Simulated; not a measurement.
**Al$_{2}$Pt: density, localisation and related maps**

Input

```
crystal:
  lattice:
    - [4.2047455724, 0.0, 0.0]
    - [-2.1023727862, 3.6414164821, 0.0]
    - [2.1023727862, 1.213805494, 3.4331603835]
  atoms:
    - { symbol: Al, position: [0.5, 0.75, 0.75] }
    - { symbol: Al, position: [0.5, 0.25, 0.25] }
    - { symbol: Pt, position: [0.0, 0.0, 0.0] }
basis:
  ecutwfc: 420
kpoints:
  mp_grid: { grid: [9, 9, 10] }
hamiltonian:
  xc: pbe
scf:
  occupations: { method: gaussian, width: 0.1 }
output:
  forces: true
  stress: true
  eigenvalues: true
  write_density: true
  write_potential: true
  elf: true
  volumetric_format: npy
```

Launched as:

```sh
dft run input.yaml --threads 2 --pin off --max-ram 5632MiB --backend cpu --events-out ev --progress --plain --runs-dir out
```

Below, planes, directions and counts refer to the conventional cell (a = 5.95 Å, b = 5.95 Å, c = 5.95 Å, α = 90.00°, β = 90.00°, γ = 90.00°).

Space group Fm-3m.

The calculation used DFT PBE, scalar-relativistic, plane waves, PAW.

Core electrons are frozen (PAW), and the valence fields are smoothed inside the atomic spheres.

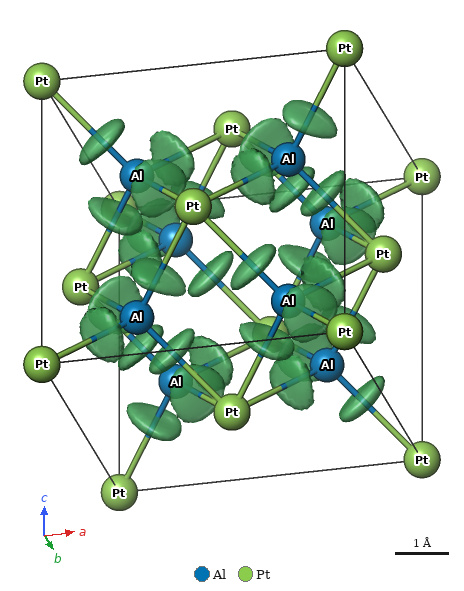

Figure 1. Isosurface of the electron localisation function at 0.6 (green), seen at an oblique angle. Core shells and regions of very low density are left out. Sticks mark near contacts.

> Where are the electrons localised?

At this value the surface marks out 32 lobes of the valence shell of Al pointing towards Pt (polar bonds), counted in one cell of 12 atoms. Any copies at cell faces, edges or corners count once.


Al–Pt (2.57 Å): the ELF is about 0.50 at the midpoint.

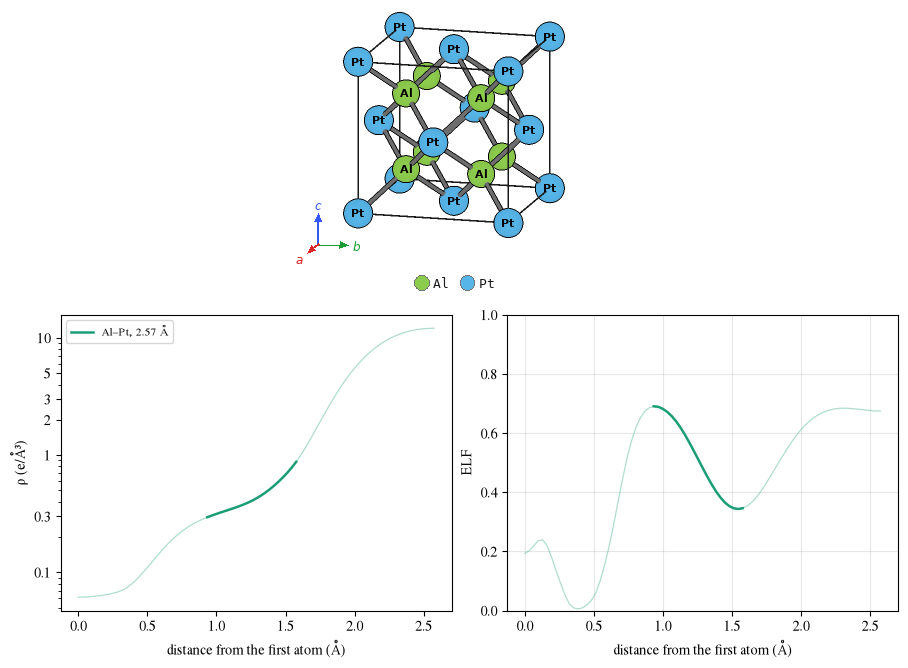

Figure 2. Valence pseudo-density and electron localisation function along straight lines between neighbouring atoms. Thin, pale parts lie inside the atomic spheres. The structure is drawn too.

> What can be read from the curves?

Al–Pt (2.57 Å): ρ at the midpoint is about 0.43 e/Å³; the ELF is about 0.50 at the midpoint.

> Does the calculation make it a metal, or give it a gap?

It has no gap at the Fermi level in this calculation.

The PBE single point behind this (3 atoms in its input) took 5.2 s (wall time) on 2 threads of Intel Xeon Platinum 8259CL (Skylake/Cascade Lake), with a peak memory of 0.51 GiB. The host was shared with other jobs. The program was a development build.
